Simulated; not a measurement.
Run report: NiSbH, geometry relaxation (part 2 of 2)

NiSbH (P6₃/mmc, 6 atoms in the cell); DFT PBE, scalar-relativistic, plane waves, PAW, no spin polarisation; cutoff 420 eV, 12×12×6 k-mesh, Gaussian smearing of 0.1 eV. The structure derives from an entry of the Crystallography Open Database. It belongs to a series of runs on one base structure; here: 2 H put on empty site 1 of 1 host cells, relaxed.

Geometry of the input (Å; fractional positions):
```
4.2921  0.0000  0.0000
-2.1461  3.7171  0.0000
0.0000  0.0000  4.7747
Ni 1.0000  1.0000  1.0000
Ni 1.0000  1.0000  0.5000
Sb 0.3333  0.6667  0.2500
Sb 0.6667  0.3333  0.7500
H  0.3333  0.6667  0.7500
H  0.6667  0.3333  0.2500
```

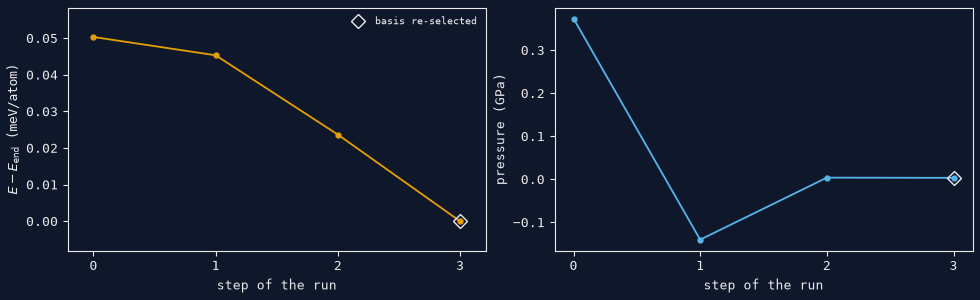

Figure 1. Progress of the relaxation, step by step (the first geometry is step 0 here and step 1 in the log). The atoms keep their places relative to the cell (all moves are under 0.005 Å). Over 2 geometry steps the energy falls by next to nothing (0.0 meV per atom). All forces vanish by symmetry, so only the cell relaxes. Pressure: 0.37 GPa at the start and 0.00 GPa at the end. A last SCF at the same geometry on a re-selected plane-wave basis shifts the energy by next to nothing (0.0 meV per atom).

```
basis re-selected at this cell: Δ(F+E_penalty+E_count) = -1.419e-4 eV, ΔP = -0.001 GPa vs the last step (what re-selecting the basis moved, of the pressure what is left beyond the Pulay correction that the steps carried, after the strain that the cell walked since its last selection, with what the two solves' SCF thresholds leave and, on support functions, any second-order correction that the steps lacked; it is no measure of the basis error at this ecutwfc). This SCF's stress stands 5.36e-2 GPa from its target on what of the cell is left free (relax.cell.stress_tol is 1.20e-1 GPa) and its largest allowed force component is 4.78e-17 eV/Å (relax.f_tol is 2.50e-2 eV/Å): within both
SCF converged after 8 iterations
Free energy (F): -24677.456180 eV
Harris-Foulkes:  -24677.456180 eV  (|F-HF|=7.28e-12)
Internal energy: -24677.443663 eV  (E = F + TS)
E sigma→0 (E₀):  -24677.449921 eV
Entropy (-TS):   -0.012517 eV (-2.086 meV/atom)
Fermi energy:    13.757925 eV
--- Per-component energies (eV) ---
  E_band       = -927.163952
  E_kinetic    = 1009.136415
  E_local      = -11455.983362  (includes V_loc(G=0)·N_el)
  E_nonlocal   = 2011.065473
  E_hartree    = 5002.449153
  E_xc         = -463.697335
  E_vxc        = -433.650437  (∫ρ·V_xc dr)
  E_paw        = -12423.134755  (= ΣΔE_a)
  E_vpaw       = -2062.629352  (= ΣTr[D̂ρ^β])
  E_aug_tail   = -0.000989  (compensation charges beyond the density's cutoff)
  E_ewald      = -8357.278263
  E_smearing   = -0.012517  (= −TS)
  E_closure    = 0.000000  (closes the sum)
  Σ components = -24677.456180   (vs F -24677.456180, Δ=0.00e0)
--- Forces (eV/Å), atoms counted from 1 ---
  atom   1  Ni     0.00000000    -0.00000000     0.00000000
  atom   2  Ni     0.00000000    -0.00000000     0.00000000
  atom   3  Sb     0.00000000     0.00000000     0.00000000
  atom   4  Sb    -0.00000000    -0.00000000     0.00000000
  atom   5  H      0.00000000    -0.00000000     0.00000000
  atom   6  H     -0.00000000     0.00000000     0.00000000
  max |Σ_I F_I| component: 4.63e-18 eV/Å
--- Stress (GPa, compression-positive) ---
       -0.021612      -0.000000       0.000000
       -0.000000      -0.021612       0.000000
        0.000000       0.000000       0.053625
  P = ⅓ Tr σ = 0.0035 GPa (0.035 kbar)
--- Band table (eV; the first three rows and the last of 76) ---
  k-point 0: bands = ["-89.1253", "-89.1058", "-49.6986", "-49.5182", "-49.5084", "-49.5084", "-49.4906", "-49.4906", "-15.4733", "-15.4733", "-15.4648", "-15.4332", "-15.4180", "-15.4180", "-15.4091", "-15.4091", "-15.4083", "-15.4083", "0.8139", "6.0776", "8.5807", "9.9631", "9.9631", "10.3904", "10.5514", "11.3506", "11.3506", "12.2774", "12.2774", "13.1156", "13.1156", "13.4434", "13.4434", "14.2350", "14.6508", "15.1132", "15.1132", "16.8379", "16.8693", "19.1186", "19.1186"]
  k-point 1: bands = ["-89.1240", "-89.1071", "-49.6866", "-49.5304", "-49.5072", "-49.5072", "-49.4918", "-49.4918", "-15.4718", "-15.4718", "-15.4621", "-15.4348", "-15.4287", "-15.4287", "-15.4062", "-15.4062", "-15.4021", "-15.4021", "0.9984", "5.1244", "9.3096", "10.0773", "10.0773", "10.7133", "10.9220", "11.4329", "11.4329", "12.0311", "12.0311", "12.7389", "12.7389", "13.7444", "14.0007", "14.0007", "14.2272", "15.1387", "15.1387", "16.4060", "18.3289", "18.6368", "18.6368"]
  k-point 2: bands = ["-89.1204", "-89.1107", "-49.6538", "-49.5636", "-49.5039", "-49.5039", "-49.4951", "-49.4951", "-15.4666", "-15.4666", "-15.4552", "-15.4437", "-15.4437", "-15.4394", "-15.4015", "-15.4015", "-15.3972", "-15.3972", "1.5493", "3.6864", "10.1457", "10.4031", "10.4031", "11.1356", "11.4762", "11.4762", "11.6661", "11.6661", "11.8866", "12.3645", "12.3758", "12.3758", "14.6831", "14.6831", "14.7330", "15.1847", "15.1847", "16.4796", "18.0469", "18.0469", "18.1514"]
  k-point 75: bands = ["-89.1156", "-89.1156", "-49.6088", "-49.6088", "-49.4996", "-49.4996", "-49.4996", "-49.4996", "-15.4566", "-15.4566", "-15.4492", "-15.4492", "-15.4341", "-15.4341", "-15.4064", "-15.4064", "-15.4040", "-15.4040", "4.2793", "4.2793", "6.5893", "6.5893", "8.9432", "8.9432", "11.5736", "11.5736", "11.9498", "11.9498", "12.1669", "12.1669", "12.6285", "12.6285", "12.6888", "12.6888", "16.5810", "16.5810", "18.0143", "18.0143", "19.6511", "19.6511", "20.5708"]
--- Relaxed structure (3 steps of the walk, 3 accepted, 1 SCFs on fresh bases) ---
  F+E_penalty+E_count = -24677.45617951 eV   max|allowed force component| = 4.780e-17 eV/Å   (the final SCF, on the basis selected at the relaxed cell)
  cell:  # Å, volume = 76.4345 Å³
    - [4.2966783128721655, 0.0, 0.0]
    - [-2.1483391564360828, 3.7210325708369583, 0.0]
    - [0.0, 0.0, 4.780716576580649]
  atoms:
    - { symbol: Ni, position: [1.0, 1.0, 1.0] }
    - { symbol: Ni, position: [1.0, 1.0, 0.5] }
    - { symbol: Sb, position: [0.3333333333333333, 0.6666666666666666, 0.25] }
    - { symbol: Sb, position: [0.6666666666666666, 0.3333333333333333, 0.7500000000000001] }
    - { symbol: H, position: [0.3333333333333333, 0.6666666666666666, 0.7500000000000001] }
    - { symbol: H, position: [0.6666666666666666, 0.3333333333333333, 0.25] }
```

### Trajectory as extended XYZ (Å, eV, eV/Å), 4 frames, from step=1 to step=4
```
6
Lattice="4.2921 0.0000 0.0000 -2.1461 3.7171 0.0000 0.0000 0.0000 4.7747" Properties=species:S:1:pos:R:3:forces:R:3 step=1 energy=-24677.45588 pressure_GPa=0.37
Ni    2.1461    3.7171    4.7747    0.0000   0.0000   0.0000
Ni    2.1461    3.7171    2.3873    0.0000   0.0000   0.0000
Sb    0.0000    2.4781    1.1937    0.0000   0.0000   0.0000
Sb    2.1461    1.2390    3.5810    0.0000   0.0000   0.0000
H     0.0000    2.4781    3.5810    0.0000   0.0000   0.0000
H     2.1461    1.2390    1.1937    0.0000   0.0000   0.0000
6
Lattice="4.2997 0.0000 0.0000 -2.1498 3.7236 0.0000 0.0000 0.0000 4.7808" Properties=species:S:1:pos:R:3:forces:R:3 step=2 energy=-24677.45591 pressure_GPa=-0.14
Ni    2.1498    3.7236    4.7808    0.0000   0.0000   0.0000
Ni    2.1498    3.7236    2.3904    0.0000   0.0000   0.0000
Sb    0.0000    2.4824    1.1952    0.0000   0.0000   0.0000
Sb    2.1498    1.2412    3.5856    0.0000   0.0000   0.0000
H     0.0000    2.4824    3.5856    0.0000   0.0000   0.0000
H     2.1498    1.2412    1.1952    0.0000   0.0000   0.0000
6
Lattice="4.2967 0.0000 0.0000 -2.1483 3.7210 0.0000 0.0000 0.0000 4.7807" Properties=species:S:1:pos:R:3:forces:R:3 step=3 energy=-24677.45604 pressure_GPa=0.00
Ni    2.1483    3.7210    4.7807    0.0000   0.0000   0.0000
Ni    2.1483    3.7210    2.3904    0.0000   0.0000   0.0000
Sb    0.0000    2.4807    1.1952    0.0000   0.0000   0.0000
Sb    2.1483    1.2403    3.5855    0.0000   0.0000   0.0000
H     0.0000    2.4807    3.5855    0.0000   0.0000   0.0000
H     2.1483    1.2403    1.1952    0.0000   0.0000   0.0000
6
Lattice="4.2967 0.0000 0.0000 -2.1483 3.7210 0.0000 0.0000 0.0000 4.7807" Properties=species:S:1:pos:R:3:forces:R:3 step=4 energy=-24677.45618 pressure_GPa=0.00
Ni    2.1483    3.7210    4.7807    0.0000   0.0000   0.0000
Ni    2.1483    3.7210    2.3904    0.0000   0.0000   0.0000
Sb    0.0000    2.4807    1.1952    0.0000   0.0000   0.0000
Sb    2.1483    1.2403    3.5855    0.0000   0.0000   0.0000
H     0.0000    2.4807    3.5855    0.0000   0.0000   0.0000
H     2.1483    1.2403    1.1952    0.0000   0.0000   0.0000
```

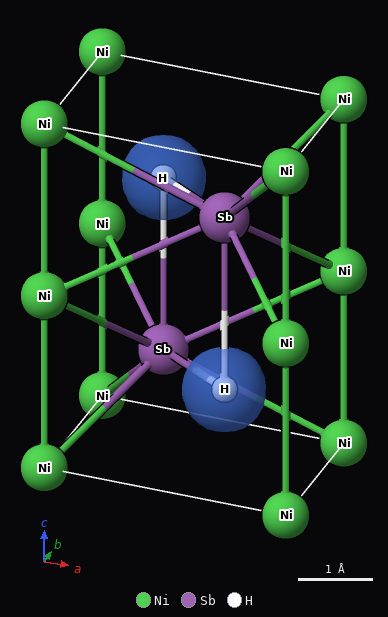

Figure 2. Isosurface of the electron localisation function at 0.8 (blue), seen slightly off an axis. Core shells and regions of very low density are left out. Sticks mark near contacts. The outline is the cell set on symmetry axes. The ELF exceeds this value in two regions around hydrogen nuclei, counted in one cell of 6 atoms.  Values along some short contacts: Ni–Ni (2.39 Å): the ELF is about 0.25 at the midpoint; no shared electron pair. The plotted fields are those of the smooth pseudo-waves, so they aren't physical inside the PAW spheres.

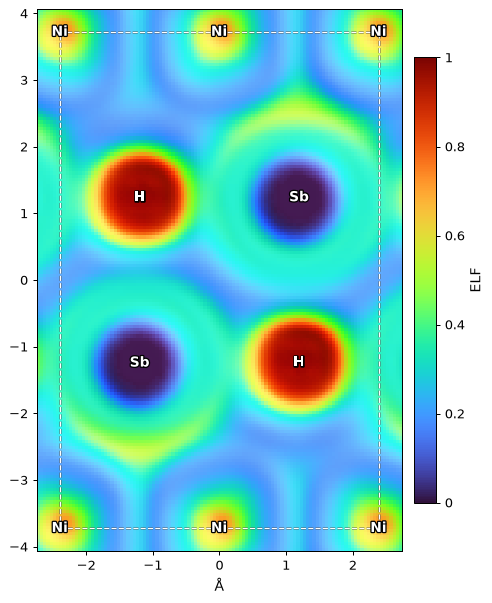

Figure 3. Electron localisation function on the (110) plane of the conventional cell. The plane passes through Ni, Sb and H nuclei. Ni–Ni (2.39 Å): the ELF is about 0.25 at the midpoint; no localised pair between them. Ni–Sb (2.75 Å): the ELF is about 0.45 at the midpoint (no localised pair between them). The strong features right at Ni lie inside the PAW spheres (semicore, d or f shells) and say nothing about bonding.

Time and hardware: the PBE cell relaxation behind this (6 atoms in its input) needed 23 s (wall time) on 2 threads of Arm Neoverse V2, with a peak memory of 0.5 GiB. Command: `dft run input.yaml --threads 2 --pin off --max-ram 5120MiB --backend cpu --events-out ev --progress --plain --runs-dir out`. The machine was shared, and the program was a development build.
